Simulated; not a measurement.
# Single-point calculation of LaVO3 (part 1 of 2)

System: LaVO3 (20 atoms in the cell).
Method: DFT PBE+U, scalar-relativistic, plane waves, PAW, Ueff = 3.25 eV on V d, spin-polarised.

The structure derives from an entry of the Crystallography Open Database. Figures and captions count atoms from 1; the log counts them from 0 in places.

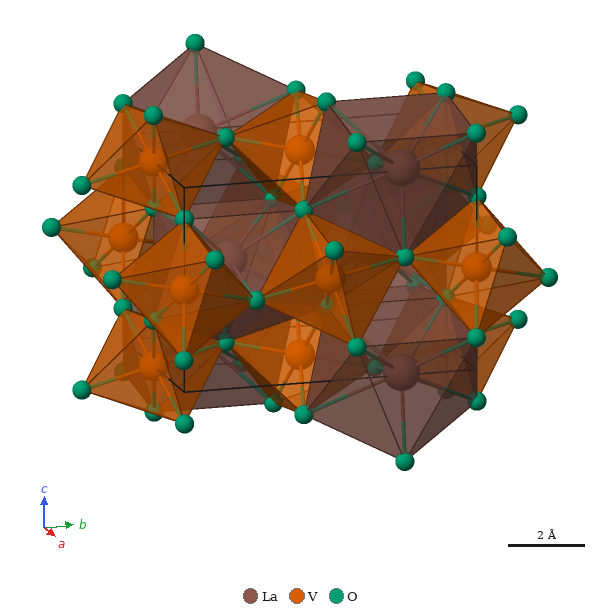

**Figure 1.** The structure (polyhedral view of the cell of the calculation, seen slightly off an axis; polyhedra are completed across the faces of the cell).

### Summary

| quantity | value |
| --- | --- |
| outcome | converged |
| space group (tolerance 0.01 Å) | Pnma (62) |
| electrons treated | 168 |
| free energy | −43479.3203 eV |
| Fermi energy | 13.108 eV |
| gap on the k-point mesh | 1.90 eV |
| net moment of the cell | 0.00 μB |
| integrated absolute moment | 8.28 μB |
| pressure | −0.16 GPa |
| largest force (length of the vector) | 0.050 eV/Å |
| hardware | 8 threads of Intel Xeon @ 2.50GHz (Skylake/Cascade Lake), 64 GiB of memory available, shared host |
| wall time | 11 s (CPU time 77 s) |
| peak memory | 2.3 GiB |

### Notes

Warnings of the run: the state was not tested for a lower one.

### The input
```yaml
crystal:
  lattice:
    - [5.5662723679, 0.0, 0.0]
    - [0.0, 8.054837498, 0.0]
    - [0.0, 0.0, 5.5856523845]
  atoms:
    - { symbol: La, position: [0.0346298976, 0.25, 0.9946679025] }
    - { symbol: La, position: [0.4653701024, 0.75, 0.4946679025] }
    - { symbol: La, position: [0.5346298976, 0.25, 0.5053320975] }
    - { symbol: La, position: [0.9653701024, 0.75, 0.0053320975] }
    - { symbol: V, position: [0.5, 0.0, 0.0], spin: 2.0 }
    - { symbol: V, position: [0.0, 0.0, 0.5], spin: 2.0 }
    - { symbol: V, position: [0.0, 0.5, 0.5], spin: -2.0 }
    - { symbol: V, position: [0.5, 0.5, 0.0], spin: -2.0 }
    - { symbol: O, position: [0.4782616068, 0.25, 0.0835351131] }
    - { symbol: O, position: [0.0217383932, 0.75, 0.5835351131] }
    - { symbol: O, position: [0.9782616068, 0.25, 0.4164648869] }
    - { symbol: O, position: [0.5217383932, 0.75, 0.9164648869] }
    - { symbol: O, position: [0.2853388284, 0.0458983318, 0.7150208873] }
    - { symbol: O, position: [0.2146611716, 0.9541016682, 0.2150208873] }
    - { symbol: O, position: [0.7853388284, 0.4541016682, 0.7849791127] }
    - { symbol: O, position: [0.7146611716, 0.5458983318, 0.2849791127] }
    - { symbol: O, position: [0.7146611716, 0.9541016682, 0.2849791127] }
    - { symbol: O, position: [0.7853388284, 0.0458983318, 0.7849791127] }
    - { symbol: O, position: [0.2146611716, 0.5458983318, 0.2150208873] }
    - { symbol: O, position: [0.2853388284, 0.4541016682, 0.7150208873] }
basis:
  ecutwfc: 420
  ecutrho_ratio: 4
kpoints:
  mp_grid: { grid: [4, 2, 4] }
hamiltonian:
  xc: pbe
  hubbard: { sites: [{ species: V, l: d, u_eff: 3.25 }] }
scf:
  occupations: { method: gaussian, width: 0.05 }
  lower_state_search: "off"
output:
  forces: true
  stress: true
  eigenvalues: true
  populations: true
  hubbard: { sites: [{ species: La, l: f }, { species: V, l: d }] }
magnetization:
  spin_polarized: true
checkpoint:
  read: start.run
  write: ck
  compress: false
  write_wavefunctions: false
  write_every: 100000
```

Launch command:
```bash
dft run input.yaml --threads 8 --pin off --max-ram 22528MiB --backend cpu --events-out ev --progress --plain --runs-dir out
```

### What the program printed
```
La: projections on atomic orbitals take those of the free atom [Kr 4d10] 4f0 5s2 5p6 5d1 6s2, of charge +0.00 (hamiltonian.pseudopotentials.projection_atoms); the dataset's partial waves leave at most 1.9e-5 of an orbital's norm unspanned inside its sphere
V: projections on atomic orbitals take those of the free atom [Ne] 3s2 3p6 3d3 4s2, of charge +0.00 (hamiltonian.pseudopotentials.projection_atoms); the dataset's partial waves leave at most 5.8e-7 of an orbital's norm unspanned inside its sphere
O: projections on atomic orbitals take those of the free atom [He] 2s2 2p4, of charge +0.00 (hamiltonian.pseudopotentials.projection_atoms); the dataset's partial waves leave at most 1.9e-8 of an orbital's norm unspanned inside its sphere
Engine: dft, x86_64-unknown-linux-gnu
Pseudopotentials: kind: paw
Pseudopotential: La, paw, valence charge 11, recommended cutoff 420 eV (normal), La.paw
Pseudopotential: V, paw, valence charge 13, recommended cutoff 420 eV (normal), V.paw
Pseudopotential: O, paw, valence charge 6, recommended cutoff 420 eV (normal), O.paw
Functional definition: PBE
  parameter kappa = 0.804
  parameter beta = 0.06672455060314922
  exchange = pbe_x(kappa = kappa, mu = beta*pi^2/3)
  correlation = pbe_c(beta = beta)
Crystal: 20 atoms, lattice volume = 250.435 Å³
Basis set: ecut = 420 eV, 4895 PW (Γ), exchange–correlation on 80×108×80 points (8 copies of the dense FFT grid, shifted against one another)
Bands: 108, of which v1, the nominal top of the filled ones, is band 84 counted from 1 (83 counted from 0)
Symmetry: 4 space group operations
Space group: P21/c (ITA 14), of the structure as read, at distance tolerance 6.3e-5 Å
Magnetic group: BNS 62.446 (UNI 544), of the structure as read, at distance tolerance 6.3e-5 Å
k-points: 18 of 32
Non-local potential: La, projectors of the file, l = 0: 3, l = 1: 2, l = 2: 2, l = 3: 3
Non-local potential: V, projectors of the file, l = 0: 3, l = 1: 2, l = 2: 3, l = 3: 1
Non-local potential: O, projectors of the file, l = 0: 2, l = 1: 2, l = 2: 1
PAW form: soft (Blöchl's): semilocal exchange-correlation on the pseudo side does not see the compensation charge
PAW one-centre angular grid: La, 590 points (default); XC on 64 Gauss nodes
PAW one-centre angular grid: V, 590 points (default); XC on 64 Gauss nodes
PAW one-centre angular grid: O, 110 points (default); XC on 64 Gauss nodes
Initial density: read from a saved state, or passed on in memory by an earlier SCF of this step, an earlier step, the calling program or the single point that the run made first
Stability of the state it starts from, as read at its close in the collinear treatment: not read negative (Ritz values of 1 − χ₀K, real part plus size of imaginary part, from 0.054 to 0.068, by its mixing steps under the symmetry group of the SCF that read it); its run was given moments
Starting moments: Σ|m| = 8 μB on 4 of 20 sites; this step starts from the density that it was given
Initial wavefunctions: pseudopotential atomic-orbital guess
Functional: x = pbe(κ = 0.804, μ = 0.2195149727645171), c = pbe(β = 0.06672455060314922)
iter 1 solved again at ethr=6.53e-8 eV; its pass at ethr=3.10e-3 eV (dr2=1.10e-4 eV) is discarded
SCF iter   1: F=—  HF=-43479.320338 eV  |F-HF|=—  |Δ(HF+E_count)|=         —  Δρ=1.75e-5 (↑1.74e-5 ↓1.75e-5)  dr2=1.94e-6  dr2_m=1.02e-7  M=0.000 μB ∫|m|=8.270 μB  β_m=0.30  ethr=6.53e-8  ⟨swp⟩=3.4  Hψ=24363  notcnv=0
preconditioner: auto → Resta (q_TF=auto, 2.553 Å⁻¹)  ε∞=6.4  [insulator: Δε(μ)=1.898 eV  Ē_g=11.400 eV  σ=0.050 eV  W_gap=1.00  n_scr=66 (ndim 8)  ℏωp=26.5 eV  f_vac=0.000  D(μ)=0.00/eV (n_scr^D=0)  ε∞_Penn≈6.4]
spin=Collinear: Resta preconditioning applied to the charge; magnetization (m = ρ↑ − ρ↓) channel mixes plain (no charge-response kernel on spin).
SCF iter   2: F=—  HF=-43479.320323 eV  |F-HF|=—  |Δ(HF+E_count)|=   1.51e-5  Δρ=1.03e-5 (↑1.03e-5 ↓1.03e-5)  dr2=3.73e-7  dr2_m=7.44e-8  M=0.000 μB ∫|m|=8.270 μB  β_m=0.42  ethr=1.15e-9  ⟨swp⟩=2.0  Hψ=6843  notcnv=0
SCF iter   3: F=-43479.320323 eV  HF=-43479.320323 eV  |F-HF|=8.50e-8  |Δ(HF+E_count)|=   2.22e-7  Δρ=5.64e-6 (↑5.64e-6 ↓5.64e-6)  dr2=8.29e-8  dr2_m=3.20e-8  M=0.000 μB ∫|m|=8.270 μB  ethr=5.95e-11  ⟨swp⟩=9.6  Hψ=17608  notcnv=0
SCF 1 converged in 3 iterations: F = -43479.320323 eV  dr2 = 8.29e-8
  greatest PAW one-centre occupation: 1.000 electrons in one spin orbital (limit 2), on the V atom at site 5 (counted from 0), in its partial waves of l = 0
SCF converged after 3 iterations
Magnetization: 0.0000 μB (84.0000 up, 84.0000 down)
Absolute magnetization: 8.2830 μB (∫|ρ↑−ρ↓|, with the PAW one-centre terms)
Spin contamination: 4.0168 ħ² per cell (⟨S²⟩ above its minimum at these occupations)
Per-site moments (μB) at R_I (Å): [(1.997121789487941e-9, 0.9804349707974538), (1.9971219972468257e-9, 0.9804349707974541), (1.9971218106773007e-9, 0.9804349707974538), (1.9971219868017978e-9, 0.9804349707974538), (1.5327859554691001, 0.8350640698908093), (1.5327859554691008, 0.8350640698908091), (-1.5327859382177533, 0.8350640698908091), (-1.5327859382177542, 0.8350640698908093), (-3.119823212907461e-8, 0.8541221329529921), (-3.119823187539285e-8, 0.8541221329529918), (-3.1198232079131876e-8, 0.8541221329529919), (-3.1198231934142825e-8, 0.8541221329529918), (-0.01038071529018004, 0.8350640698908093), (-0.010380715290180203, 0.8350640698908093), (0.010380745543548495, 0.8350640698908091), (0.010380745543548437, 0.8350640698908093), (-0.010380715290180227, 0.8350640698908093), (-0.010380715290180021, 0.8350640698908091), (0.01038074554354845, 0.8350640698908093), (0.01038074554354846, 0.8350640698908093)]
Free energy (F): -43479.320323 eV
Harris-Foulkes:  -43479.320323 eV  (|F-HF|=8.50e-8)
Internal energy: -43479.320323 eV  (E = F + TS)
E sigma→0 (E₀):  -43479.320323 eV
Fermi energy:    13.108346 eV
--- Per-component energies (eV) ---
  E_band       = -639.609441
  E_kinetic    = 4211.112546
  E_local      = -9471.147737  (includes V_loc(G=0)·N_el)
  E_nonlocal   = 778.787599
  E_hartree    = 3853.449374
  E_xc         = -1969.272879
  E_vxc        = -2387.511791  (∫ρ·V_xc dr)
  E_hubbard    = 7.207269  (on-site DFT+U / exact-exchange correction)
  E_vhub       = -6.845961  (the Hubbard potential's part of the band-sum identity)
  E_paw        = -28014.475039  (= ΣΔE_a)
  E_vpaw       = -1470.944134  (= ΣTr[D̂ρ^β])
  E_aug_tail   = 0.030458  (compensation charges beyond the density's cutoff)
  E_ewald      = -12875.011914
  E_smearing   = -0.000000  (= −TS)
  E_closure    = 0.000000  (closes the sum)
  Σ components = -43479.320323   (vs F -43479.320323, Δ=0.00e0)
--- Forces (eV/Å), atoms counted from 1 ---
  atom   1  La    -0.00414880    -0.00000036    -0.00763216
  atom   2  La     0.00414880     0.00000036    -0.00763216
  atom   3  La    -0.00414880    -0.00000036     0.00763216
  atom   4  La     0.00414880     0.00000036     0.00763216
  atom   5  V      0.00000000    -0.00000000     0.00000000
  atom   6  V      0.00000000    -0.00000000     0.00000000
  atom   7  V      0.00000000     0.00000000     0.00000000
  atom   8  V      0.00000000     0.00000000    -0.00000000
  atom   9  O      0.02936376    -0.00000038    -0.03998146
  atom  10  O     -0.02936376     0.00000038    -0.03998146
  atom  11  O      0.02936376    -0.00000038     0.03998146
  atom  12  O     -0.02936376     0.00000038     0.03998146
  atom  13  O     -0.01255913    -0.00400082    -0.00927245
  atom  14  O      0.01255913     0.00400082    -0.00927245
  atom  15  O     -0.01255922     0.00400108     0.00927235
  atom  16  O      0.01255922    -0.00400108     0.00927235
  atom  17  O      0.01255913     0.00400082     0.00927245
  atom  18  O     -0.01255913    -0.00400082     0.00927245
  atom  19  O      0.01255922    -0.00400108    -0.00927235
  atom  20  O     -0.01255922     0.00400108    -0.00927235
  max |Σ_I F_I| component: 6.94e-18 eV/Å
--- Stress (GPa, compression-positive) ---
       -0.050863       0.000000       0.000000
        0.000000      -0.340353       0.000000
        0.000000       0.000000      -0.098824
  P = ⅓ Tr σ = -0.1633 GPa (-1.633 kbar)
--- Band table (eV; the first three rows and the last of 36) ---
  k-point 0 ↑: bands = ["-52.6662", "-52.6655", "-50.8041", "-50.8033", "-26.6888", "-26.6743", "-26.5329", "-26.5133", "-26.3133", "-26.3055", "-25.2611", "-25.2427", "-24.7089", "-24.6837", "-24.0688", "-24.0593", "-19.0552", "-19.0060", "-18.9323", "-18.9009", "-6.5593", "-6.0257", "-5.9354", "-5.8456", "-5.7351", "-5.6757", "-5.4055", "-5.3023", "-5.2619", "-5.2403", "-5.0744", "-5.0289", "-2.8574", "-2.7522", "-2.7410", "-2.7378", "-2.6024", "-2.4164", "-2.4106", "-2.2223", "-2.1241", "-1.9571", "-1.7448", "-1.6124", "6.5314", "6.7903", "6.8728", "7.3166", "7.5013", "7.8358", "7.8918", "7.9458", "7.9571", "8.0541", "8.0545", "8.1263", "8.3649", "8.4790", "8.5724", "8.6981", "8.7379", "8.8110", "8.8910", "9.0392", "9.1013", "9.2044", "9.4997", "9.6464", "9.7636", "9.8795", "9.9133", "9.9594", "10.1721", "10.2008", "10.2617", "10.2748", "10.5128", "10.6423", "10.6810", "10.8118", "11.3350", "11.5765", "11.6318", "12.1538", "14.0700", "14.3411", "14.7485", "15.1031", "15.1991", "15.4820", "15.5435", "15.5747", "15.6750", "15.6879", "15.7520", "15.7590", "15.7648", "15.8092", "15.8284", "15.8390", "15.8625", "15.8658", "15.8900", "15.9273", "15.9436", "15.9965", "15.9992", "16.0274"]
```
